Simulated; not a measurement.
Consider this structure.

```yaml
crystal:
  lattice:
    - [4.04796, -0.03036, -0.03036]
    - [-0.03036, 4.04796, -0.03036]
    - [-0.03036, -0.03036, 4.04796]
  atoms:
    - { symbol: Al, position: [0.00000, 0.00000, 0.00000] }
    - { symbol: Al, position: [0.50000, 0.50000, 0.00000] }
    - { symbol: Al, position: [0.50000, 0.00000, 0.50000] }
    - { symbol: Al, position: [0.00000, 0.50000, 0.50000] }
```

Characterise the structure given above.

Answer. The element is aluminium. Strictly the space group is R-3m (No. 166, within 0.01 Å). It is a distorted form of a face-centred cubic structure, space group Fm-3m (No. 225) within 0.25 Å: face-centred cubic (Cu type). The cell holds four atoms. The Al atoms are each bonded to twelve Al in a cuboctahedral arrangement at 2.84 to 2.88 Å. The bonds build a three-dimensional framework.

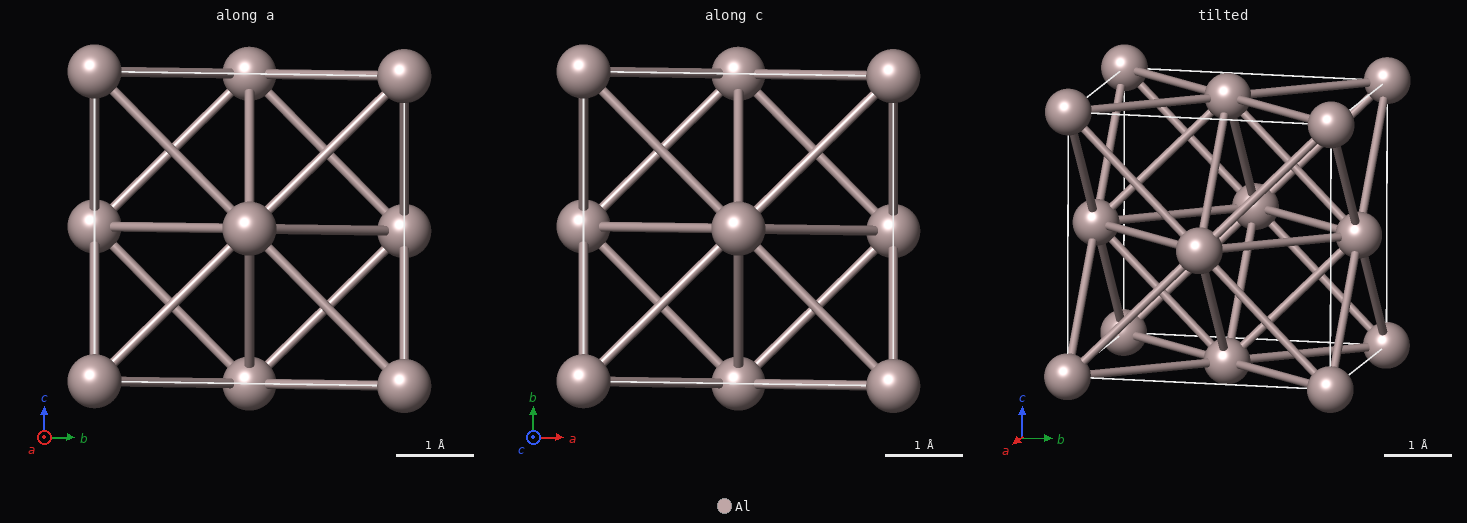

View along the a axis, along the c axis and slightly off an axis, drawn as a ball-and-stick model. The parallelepiped is the drawn cell (a repeat of the simulation cell). Colours: aluminium light grey.

It derives from a structure as deposited in the Crystallography Open Database. The cell was then strained or its atoms displaced on purpose. It went into a calculation with the program.

Time and hardware: the run behind this took 2.4 s on one thread of Arm Neoverse V1. Launch command: `dft run input.yaml --threads 1 --pin off --max-ram 2048MiB --backend cpu --events-out ev --progress --plain --runs-dir out`. The host was shared, so the time is rough. The program was a development build.
